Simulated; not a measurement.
# Geometry relaxation of SnS

- system: SnS (Fm-3m, 2 atoms in the cell)
- method: DFT LDA, scalar-relativistic, plane waves, PAW, no spin polarisation

The structure derives from an entry of the Crystallography Open Database. It belongs to a series of runs on one base structure; here: relaxed at -3 GPa.

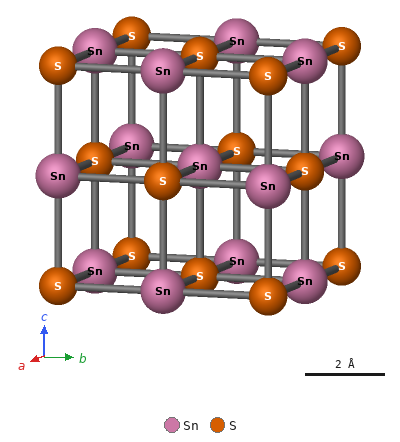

Fig. 1: The starting structure (ball-and-stick view of the cell 4 times as large as that of the calculation, set on its symmetry axes, seen slightly off an axis). Near neighbours in the crystal (not all of them lie inside the picture): Sn has 6 S at 2.84 Å; S has 6 Sn at 2.84 Å.

Key numbers:

- outcome: converged
- space group (tolerance 0.01 Å): Fm-3m (225)
- electrons treated: 20
- free energy: −6749.9323 eV
- Fermi energy: 8.358 eV
- gap on the k-point mesh: 0.67 eV
- pressure: −2.99 GPa
- final volume: 48.43 Å³
- largest force (length of the vector) at the end: under 0.001 eV/Å
- final cell: a = 4.091 Å, b = 4.091 Å, c = 4.091 Å, α = 60.00°, β = 60.00°, γ = 60.00°
- hardware: 1 thread of Intel Xeon (Granite Rapids), 32 GiB of memory available, shared host
- wall time: 3.2 s
- peak memory: 0.37 GiB

The input:
```yaml
crystal:
  lattice:
    - [0.0, 2.8445139836, 2.8445139836]
    - [2.8445139836, 0.0, 2.8445139836]
    - [2.8445139836, 2.8445139836, 0.0]
  atoms:
    - { symbol: Sn, position: [0.5, 0.5, 0.5] }
    - { symbol: S, position: [0.0, 0.0, 0.0] }
basis:
  ecutwfc: 420
kpoints:
  mp_grid: { grid: [8, 8, 8] }
hamiltonian:
  xc: lda
scf:
  occupations: { method: fixed }
output:
  forces: true
  stress: true
  eigenvalues: true
relax:
  adjacent_minimum: "off"
  f_tol: 0.001
  max_steps: 60
  cell: { stress_tol: 0.02, p_target: -3.0 }
```

Run as:
```bash
dft run input.yaml --threads 1 --pin off --max-ram 3072MiB --backend cpu --events-out ev --progress --plain --runs-dir out
```

The program's output:
```
Engine: dft, x86_64-unknown-linux-gnu
Pseudopotentials: kind: paw
Pseudopotential: Sn, paw, valence charge 14, recommended cutoff 420 eV (normal), Sn.paw
Pseudopotential: S, paw, valence charge 6, recommended cutoff 420 eV (normal), S.paw
Functional definition: SPW92
  exchange = slater_x
  correlation = pw_c
Crystal: 2 atoms, lattice volume = 46.031 Å³
Basis set: ecut = 420 eV, 893 PW (Γ)
Bands: 14, of which v1, the nominal top of the filled ones, is band 10 counted from 1 (9 counted from 0)
Symmetry: 48 space group operations
Space group: Fm-3m (ITA 225), of the structure as read, at distance tolerance 3.6e-5 Å
k-points: 29 of 512
Non-local potential: Sn, projectors of the file, l = 0: 2, l = 1: 2, l = 2: 2, l = 3: 2
Non-local potential: S, projectors of the file, l = 0: 2, l = 1: 2, l = 2: 2
PAW form: soft (Blöchl's): semilocal exchange-correlation on the pseudo side does not see the compensation charge
PAW frozen core: Sn, regenerated for the run's functional, and the local potential with it (the file was generated under x = pbe(κ = 0.804, μ = 0.2195149727645171), c = pbe(β = 0.06672455060314922))
PAW frozen core: S, regenerated for the run's functional, and the local potential with it (the file was generated under x = pbe(κ = 0.804, μ = 0.2195149727645171), c = pbe(β = 0.06672455060314922))
PAW one-centre angular grid: Sn, 590 points (default); XC on 64 Gauss nodes
PAW one-centre angular grid: S, 110 points (default); XC on 64 Gauss nodes
Initial density: superposition of atomic densities (neutral atoms: chi_scale 0, normalization atom), corrected by the library's trained network
Initial wavefunctions: pseudopotential atomic-orbital guess
Functional: x = slater, c = lda
SCF iter   1: F=—  HF=-6749.965871 eV  |F-HF|=—  |Δ(HF+E_count)|=         —  Δρ=6.77e-3  dr2=2.37e-2  ethr=1.77e-3  ⟨swp⟩=4.8  Hψ=2016  notcnv=0  defer=40
preconditioner: auto → none  [insulator: Δε(μ)=0.741 eV  Ē_g=17.609 eV  n_scr=14 (ndim 8)  ℏωp=24.5 eV  f_vac=0.000  ε∞_Penn≈2.9]
SCF iter   2: F=—  HF=-6749.956758 eV  |F-HF|=—  |Δ(HF+E_count)|=   9.11e-3  Δρ=2.83e-3  dr2=2.99e-3  ethr=1.19e-4  ⟨swp⟩=2.4  Hψ=826  notcnv=0  defer=50
SCF iter   3: F=—  HF=-6749.955717 eV  |F-HF|=—  |Δ(HF+E_count)|=   1.04e-3  Δρ=9.83e-4  dr2=3.91e-4  ethr=1.50e-5  ⟨swp⟩=3.1  Hψ=765  notcnv=0  defer=50
SCF iter   4: F=—  HF=-6749.955602 eV  |F-HF|=—  |Δ(HF+E_count)|=   1.15e-4  Δρ=4.49e-4  dr2=7.01e-5  ethr=1.95e-6  ⟨swp⟩=1.0  Hψ=406  notcnv=0  defer=47
SCF iter   5: F=—  HF=-6749.955577 eV  |F-HF|=—  |Δ(HF+E_count)|=   2.46e-5  Δρ=9.35e-5  dr2=2.98e-6  ethr=3.51e-7  ⟨swp⟩=1.9  Hψ=666  notcnv=0  defer=16
SCF iter   6: F=-6749.955576 eV  HF=-6749.955576 eV  |F-HF|=1.76e-8  |Δ(HF+E_count)|=   1.02e-6  Δρ=9.84e-6  dr2=3.10e-8  ethr=5.00e-10  ⟨swp⟩=6.1  Hψ=2369  notcnv=0
SCF 1 converged in 6 iterations: F = -6749.955576 eV  dr2 = 3.10e-8
  greatest PAW one-centre occupation: 0.993 electrons in one spin orbital (limit 2), on the Sn atom at site 0 (counted from 0), in its partial waves of l = 2
relax step   1: F+E_penalty+E_count = -6749.95557627 eV  Δ(F+E_penalty+E_count) = +0.000e0 eV  max|allowed force component| = 4.140e-29 eV/Å  Δτ_max = 0.0000 Å  P = +0.008 GPa  Ω = 46.031 Å³  (6 SCF iters, dr2 threshold 1.00e-7 eV, accepted)
Crystal: 2 atoms, lattice volume = 49.773 Å³
Basis set: ecut = 420 eV, 941 PW (Γ)
Initial density: handed on by an earlier stage of this run
Initial wavefunctions: those handed on with the density
iter 1 solved again at ethr=1.89e-5 eV; its pass at ethr=3.10e-3 eV (dr2=3.77e-3 eV) is discarded
SCF iter   1: F=—  HF=-6749.901463 eV  |F-HF|=—  |Δ(HF+E_count)|=         —  Δρ=2.10e-3  dr2=3.49e-3  ethr=1.89e-5  ⟨swp⟩=2.0  Hψ=2560  notcnv=0  defer=47
preconditioner: auto → none  [insulator: Δε(μ)=0.586 eV  Ē_g=17.354 eV  n_scr=14 (ndim 8)  ℏωp=23.5 eV  f_vac=0.000  ε∞_Penn≈2.8]
SCF iter   2: F=—  HF=-6749.900724 eV  |F-HF|=—  |Δ(HF+E_count)|=   7.39e-4  Δρ=1.05e-3  dr2=6.94e-4  ethr=1.74e-5  ⟨swp⟩=2.6  Hψ=594  notcnv=0  defer=50
SCF iter   3: F=—  HF=-6749.900631 eV  |F-HF|=—  |Δ(HF+E_count)|=   9.31e-5  Δρ=4.78e-4  dr2=1.69e-4  ethr=3.47e-6  ⟨swp⟩=2.0  Hψ=576  notcnv=0  defer=50
SCF iter   4: F=—  HF=-6749.900596 eV  |F-HF|=—  |Δ(HF+E_count)|=   3.43e-5  Δρ=6.89e-5  dr2=1.11e-6  ethr=8.47e-7  ⟨swp⟩=2.2  Hψ=475  notcnv=0  defer=5
SCF iter   5: F=-6749.900597 eV  HF=-6749.900597 eV  |F-HF|=1.61e-8  |Δ(HF+E_count)|=   6.70e-7  Δρ=2.14e-5  dr2=1.11e-7  ethr=1.00e-9  ⟨swp⟩=7.8  Hψ=2409  notcnv=0
SCF 2 converged in 5 iterations: F = -6749.900597 eV  dr2 = 1.11e-7
relax step   2: F+E_penalty+E_count = -6749.90059714 eV  Δ(F+E_penalty+E_count) = +5.498e-2 eV  max|allowed force component| = 1.647e-29 eV/Å  Δτ_max = 0.0000 Å  P = -4.366 GPa  Ω = 49.773 Å³  energy of the carried Pulay correction = -6.230e-4 eV  (5 SCF iters, dr2 threshold 2.00e-7 eV, accepted)
Crystal: 2 atoms, lattice volume = 48.541 Å³
iter 1 solved again at ethr=1.85e-6 eV; its pass at ethr=3.10e-3 eV (dr2=3.69e-4 eV) is discarded
SCF iter   1: F=—  HF=-6749.929784 eV  |F-HF|=—  |Δ(HF+E_count)|=         —  Δρ=6.64e-4  dr2=3.45e-4  ethr=1.85e-6  ⟨swp⟩=2.0  Hψ=2527  notcnv=0  defer=49
preconditioner: auto → none  [insulator: Δε(μ)=0.667 eV  Ē_g=17.469 eV  n_scr=14 (ndim 8)  ℏωp=23.8 eV  f_vac=0.000  ε∞_Penn≈2.9]
SCF iter   2: F=—  HF=-6749.929700 eV  |F-HF|=—  |Δ(HF+E_count)|=   8.40e-5  Δρ=3.33e-4  dr2=6.61e-5  ethr=1.72e-6  ⟨swp⟩=2.4  Hψ=587  notcnv=0  defer=37
SCF iter   3: F=—  HF=-6749.929679 eV  |F-HF|=—  |Δ(HF+E_count)|=   2.04e-5  Δρ=1.44e-4  dr2=1.50e-5  ethr=3.30e-7  ⟨swp⟩=2.0  Hψ=521  notcnv=0
SCF iter   4: F=-6749.929676 eV  HF=-6749.929676 eV  |F-HF|=1.44e-8  |Δ(HF+E_count)|=   3.19e-6  Δρ=2.09e-5  dr2=1.03e-7  ethr=1.00e-9  ⟨swp⟩=6.2  Hψ=2458  notcnv=0
SCF 3 converged in 4 iterations: F = -6749.929676 eV  dr2 = 1.03e-7
relax step   3: F+E_penalty+E_count = -6749.92967614 eV  Δ(F+E_penalty+E_count) = -2.908e-2 eV  max|allowed force component| = 5.949e-30 eV/Å  Δτ_max = 0.0000 Å  P = -3.118 GPa  Ω = 48.541 Å³  energy of the carried Pulay correction = -4.233e-4 eV  (4 SCF iters, dr2 threshold 2.00e-7 eV, accepted)
Crystal: 2 atoms, lattice volume = 48.427 Å³
iter 1 solved again at ethr=3.61e-8 eV; its pass at ethr=3.10e-3 eV (dr2=7.23e-6 eV) is discarded
SCF iter   1: F=—  HF=-6749.931859 eV  |F-HF|=—  |Δ(HF+E_count)|=         —  Δρ=7.14e-5  dr2=3.41e-6  ethr=3.61e-8  ⟨swp⟩=2.0  Hψ=2285  notcnv=0  defer=25
preconditioner: auto → none  [insulator: Δε(μ)=0.669 eV  Ē_g=17.469 eV  n_scr=14 (ndim 8)  ℏωp=23.9 eV  f_vac=0.000  ε∞_Penn≈2.9]
SCF iter   2: F=—  HF=-6749.931858 eV  |F-HF|=—  |Δ(HF+E_count)|=   5.41e-7  Δρ=3.44e-5  dr2=6.80e-7  ethr=1.70e-8  ⟨swp⟩=2.6  Hψ=519  notcnv=0  defer=23
SCF iter   3: F=—  HF=-6749.931858 eV  |F-HF|=—  |Δ(HF+E_count)|=   1.70e-8  Δρ=1.77e-5  dr2=2.31e-7  ethr=3.40e-9  ⟨swp⟩=2.0  Hψ=542  notcnv=0  defer=23
SCF iter   4: F=-6749.931858 eV  HF=-6749.931858 eV  |F-HF|=2.35e-10  |Δ(HF+E_count)|=   4.83e-8  Δρ=2.49e-6  dr2=1.28e-9  ethr=1.74e-10  ⟨swp⟩=6.1  Hψ=2275  notcnv=0
SCF 4 converged in 4 iterations: F = -6749.931858 eV  dr2 = 1.28e-9
relax step   4: F+E_penalty+E_count = -6749.93185797 eV  Δ(F+E_penalty+E_count) = -2.182e-3 eV  max|allowed force component| = 1.052e-28 eV/Å  Δτ_max = 0.0000 Å  P = -2.995 GPa  Ω = 48.427 Å³  energy of the carried Pulay correction = -4.046e-4 eV  (4 SCF iters, dr2 threshold 3.48e-8 eV, accepted)
Initial wavefunctions: pseudopotential atomic-orbital guess (no wavefunctions were taken with the density)
iter 1 solved again at ethr=2.42e-7 eV; its pass at ethr=3.10e-3 eV (dr2=4.84e-5 eV) is discarded
SCF iter   1: F=—  HF=-6749.932267 eV  |F-HF|=—  |Δ(HF+E_count)|=         —  Δρ=4.19e-5  dr2=1.15e-7  ethr=2.42e-7  ⟨swp⟩=3.0  Hψ=3024  notcnv=0  defer=49
preconditioner: auto → none  [insulator: Δε(μ)=0.669 eV  Ē_g=17.468 eV  n_scr=14 (ndim 8)  ℏωp=23.9 eV  f_vac=0.000  ε∞_Penn≈2.9]
SCF iter   2: F=—  HF=-6749.932265 eV  |F-HF|=—  |Δ(HF+E_count)|=   2.86e-6  Δρ=1.96e-5  dr2=2.63e-8  ethr=5.76e-10  ⟨swp⟩=2.1  Hψ=686  notcnv=0  defer=45
SCF iter   3: F=—  HF=-6749.932265 eV  |F-HF|=—  |Δ(HF+E_count)|=   2.63e-8  Δρ=4.60e-6  dr2=2.81e-9  ethr=1.32e-10  ⟨swp⟩=2.1  Hψ=481  notcnv=0  defer=45
SCF iter   4: F=—  HF=-6749.932265 eV  |F-HF|=—  |Δ(HF+E_count)|=   1.12e-9  Δρ=1.26e-6  dr2=1.25e-9  ethr=1.41e-11  ⟨swp⟩=2.0  Hψ=696  notcnv=0  defer=45
SCF iter   5: F=—  HF=-6749.932265 eV  |F-HF|=—  |Δ(HF+E_count)|=  3.34e-10  Δρ=2.08e-7  dr2=1.14e-11  ethr=6.23e-12  ⟨swp⟩=2.0  Hψ=515  notcnv=0  defer=45
SCF iter   6: F=-6749.932265 eV  HF=-6749.932265 eV  |F-HF|=9.09e-13  |Δ(HF+E_count)|=  9.09e-13  Δρ=2.47e-8  dr2=1.08e-13  ethr=1.00e-12  ⟨swp⟩=7.8  Hψ=2267  notcnv=0
SCF 5 converged in 6 iterations: F = -6749.932265 eV  dr2 = 1.08e-13
relax step   5: F+E_penalty+E_count = -6749.93226455 eV  Δ(F+E_penalty+E_count) = -4.066e-4 eV  max|allowed force component| = 1.541e-28 eV/Å  Δτ_max = 0.0000 Å  P = -2.995 GPa  Ω = 48.427 Å³  stress off target by 5.00e-3 GPa  SCF on the basis re-selected at this cell (its energy is not comparable with the rows above)  (6 SCF iters)
```

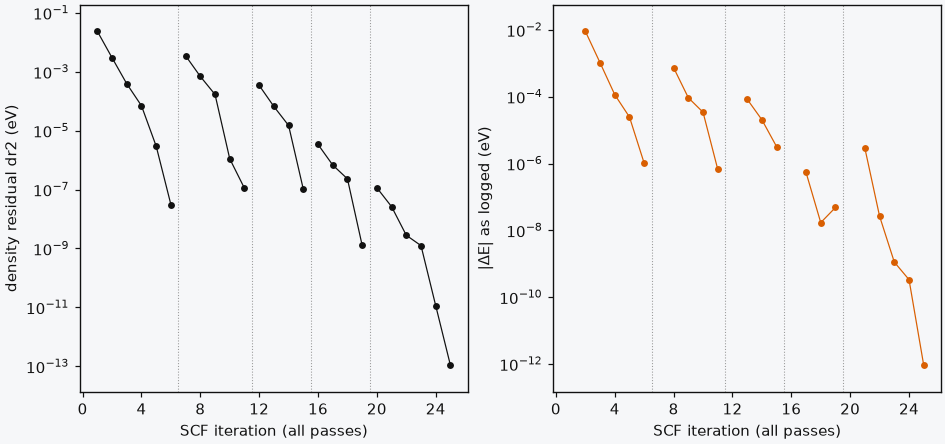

Fig. 2: Convergence of the self-consistent field: density residual dr2 and size of the energy change against the SCF iteration. The dotted lines part the SCF passes of the relaxation: geometry steps, rejected trials and re-solves on a re-selected basis. The 5 passes take 4 to 6 iterations each, 25 in all.

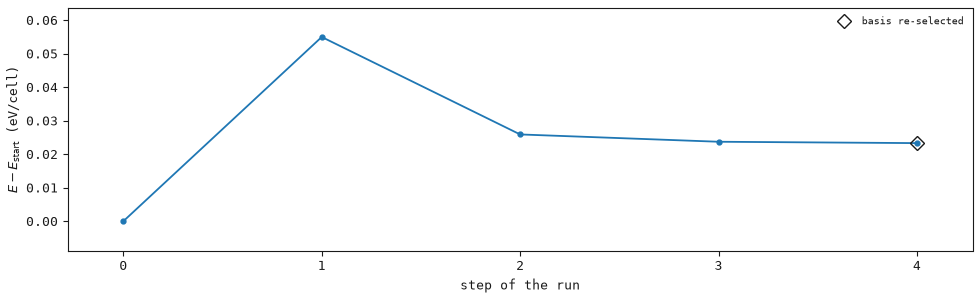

Fig. 3: Progress of the relaxation, step by step (the first geometry is step 0 here and step 1 in the log).

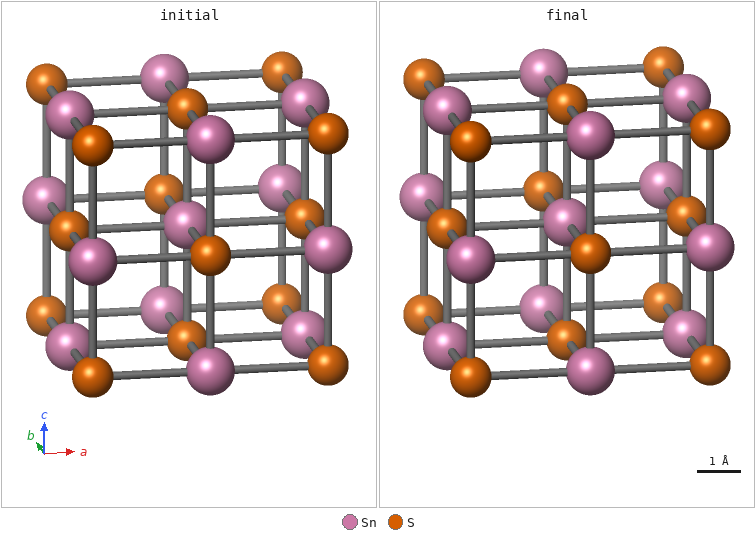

Fig. 4: Before (left) and after (right) the relaxation, at one scale (ball-and-stick view of the cell 4 times as large as that of the calculation, set on its symmetry axes, seen slightly off an axis). The energy rises by 23.7 meV per cell of the calculation in 3 geometry steps. With the target pressure of -3 GPa, the enthalpy E + pV changes by −21.1 meV per cell of the calculation. All forces vanish by symmetry, so only the cell relaxes. The pressure goes from 0.01 to −2.99 GPa. No atom moves by more than 0.005 Å relative to the cell. The drawn cell changes as follows: a = b = c 5.689 → 5.786 Å (+1.7 %); the volume changes by +5.2 %. Distances before and after: Sn1–S2 2.845 → 2.893 Å. The space group stays Fm-3m (No. 225). A last SCF at the same geometry on a re-selected plane-wave basis shifts the energy by −0.4 meV per cell of the calculation. (Atoms are counted from 1 in the order of the input.)

```
basis re-selected at this cell: Δ(F+E_penalty+E_count) = -4.066e-4 eV, ΔP = -0.000 GPa vs the last step (what re-selecting the basis moved, of the pressure what is left beyond the Pulay correction that the steps carried, after the strain that the cell walked since its last selection, with what the two solves' SCF thresholds leave and, on support functions, any second-order correction that the steps lacked; it is no measure of the basis error at this ecutwfc). The dense FFT grid was sized anew with the basis: this SCF ran on 30×30×30 points, the steps before it on 27×27×27, so part of this shift can come from that change (see relax.cell in the input reference). This SCF's stress stands 5.00e-3 GPa from its target on what of the cell is left free (relax.cell.stress_tol is 2.00e-2 GPa) and its largest allowed force component is 1.54e-28 eV/Å (relax.f_tol is 1.00e-3 eV/Å): within both
SCF converged after 6 iterations
Free energy (F): -6749.932265 eV
Harris-Foulkes:  -6749.932265 eV  (|F-HF|=9.09e-13)
Internal energy: -6749.932265 eV  (E = F + TS)
E sigma→0 (E₀):  -6749.932265 eV
Fermi energy:    8.358377 eV
--- Per-component energies (eV) ---
  E_band       = -104.030077
  E_kinetic    = 292.242901
  E_local      = -1057.217305  (includes V_loc(G=0)·N_el)
  E_nonlocal   = 1.036622
  E_hartree    = 600.357948
  E_xc         = -475.929905
  E_vxc        = -186.799549  (∫ρ·V_xc dr)
  E_paw        = -4559.605750  (= ΣΔE_a)
  E_vpaw       = -354.008638  (= ΣTr[D̂ρ^β])
  E_aug_tail   = 0.000001  (compensation charges beyond the density's cutoff)
  E_ewald      = -1551.394873
  E_core_change = 0.578096  (= ΣΔE_core)
  E_smearing   = -0.000000  (= −TS)
  E_closure    = -0.000000  (closes the sum)
  Σ components = -6749.932265   (vs F -6749.932265, Δ=0.00e0)
--- Forces (eV/Å), atoms counted from 1 ---
  atom   1  Sn     0.00000000    -0.00000000    -0.00000000
  atom   2  S     -0.00000000    -0.00000000    -0.00000000
  max |Σ_I F_I| component: 2.98e-28 eV/Å
--- Stress (GPa, compression-positive) ---
       -2.994998       0.000000       0.000000
       -0.000000      -2.994998       0.000000
       -0.000000       0.000000      -2.994998
  P = ⅓ Tr σ = -2.9950 GPa (-29.950 kbar)
--- Band table (eV; the first three rows and the last of 29) ---
  k-point 0: bands = ["-13.0622", "-13.0622", "-13.0622", "-13.0592", "-13.0592", "-5.5613", "3.5438", "5.8783", "5.8783", "5.8783", "13.1882", "13.1882", "13.1882", "14.3523"]
  k-point 1: bands = ["-13.0619", "-13.0619", "-13.0617", "-13.0581", "-13.0581", "-5.4311", "2.8306", "5.8979", "5.8979", "6.4622", "12.1064", "12.3171", "12.3171", "14.4972"]
  k-point 2: bands = ["-13.0657", "-13.0657", "-13.0604", "-13.0511", "-13.0511", "-5.0743", "1.5926", "5.9624", "5.9624", "7.3337", "10.6738", "11.0604", "11.0604", "14.7935"]
  k-point 28: bands = ["-13.0875", "-13.0568", "-13.0540", "-13.0540", "-13.0342", "-4.0048", "1.3698", "3.3461", "3.3461", "7.3959", "10.1191", "12.8364", "12.8364", "16.0482"]
--- Relaxed structure (4 steps of the walk, 4 accepted, 1 SCFs on fresh bases) ---
  F+E_penalty+E_count = -6749.93226455 eV   max|allowed force component| = 1.541e-28 eV/Å   (the final SCF, on the basis selected at the relaxed cell)
  cell:  # Å, volume = 48.4273 Å³
    - [-6.943950240699724e-34, 2.893033121988926, 2.893033121988926]
    - [2.893033121988926, -2.232236956150797e-34, 2.893033121988926]
    - [2.893033121988926, 2.893033121988926, -3.186113366439236e-34]
  atoms:
    - { symbol: Sn, position: [0.49999999999999994, 0.49999999999999994, 0.49999999999999994] }
    - { symbol: S, position: [-7.052793682692307e-36, 1.128446989233707e-35, 2.397949852128034e-35] }
```

Trajectory as extended XYZ (Å, eV, eV/Å), 5 frames, from step=1 to step=5:
```
2
Lattice="0.0000 2.8445 2.8445 2.8445 0.0000 2.8445 2.8445 2.8445 0.0000" Properties=species:S:1:pos:R:3:forces:R:3 step=1 energy=-6749.95558 pressure_GPa=0.01
Sn    2.8445    2.8445    2.8445    0.0000   0.0000   0.0000
S     0.0000    0.0000    0.0000    0.0000   0.0000   0.0000
2
Lattice="0.0000 2.9196 2.9196 2.9196 0.0000 2.9196 2.9196 2.9196 0.0000" Properties=species:S:1:pos:R:3:forces:R:3 step=2 energy=-6749.90060 pressure_GPa=-4.37
Sn    2.9196    2.9196    2.9196    0.0000   0.0000   0.0000
S     0.0000    0.0000    0.0000    0.0000   0.0000   0.0000
2
Lattice="0.0000 2.8953 2.8953 2.8953 0.0000 2.8953 2.8953 2.8953 0.0000" Properties=species:S:1:pos:R:3:forces:R:3 step=3 energy=-6749.92968 pressure_GPa=-3.12
Sn    2.8953    2.8953    2.8953    0.0000   0.0000   0.0000
S     0.0000    0.0000    0.0000    0.0000   0.0000   0.0000
2
Lattice="0.0000 2.8930 2.8930 2.8930 0.0000 2.8930 2.8930 2.8930 0.0000" Properties=species:S:1:pos:R:3:forces:R:3 step=4 energy=-6749.93186 pressure_GPa=-2.99
Sn    2.8930    2.8930    2.8930    0.0000   0.0000   0.0000
S     0.0000    0.0000    0.0000    0.0000   0.0000   0.0000
2
Lattice="0.0000 2.8930 2.8930 2.8930 0.0000 2.8930 2.8930 2.8930 0.0000" Properties=species:S:1:pos:R:3:forces:R:3 step=5 energy=-6749.93227 pressure_GPa=-2.99
Sn    2.8930    2.8930    2.8930    0.0000   0.0000   0.0000
S     0.0000    0.0000    0.0000    0.0000   0.0000   0.0000
```
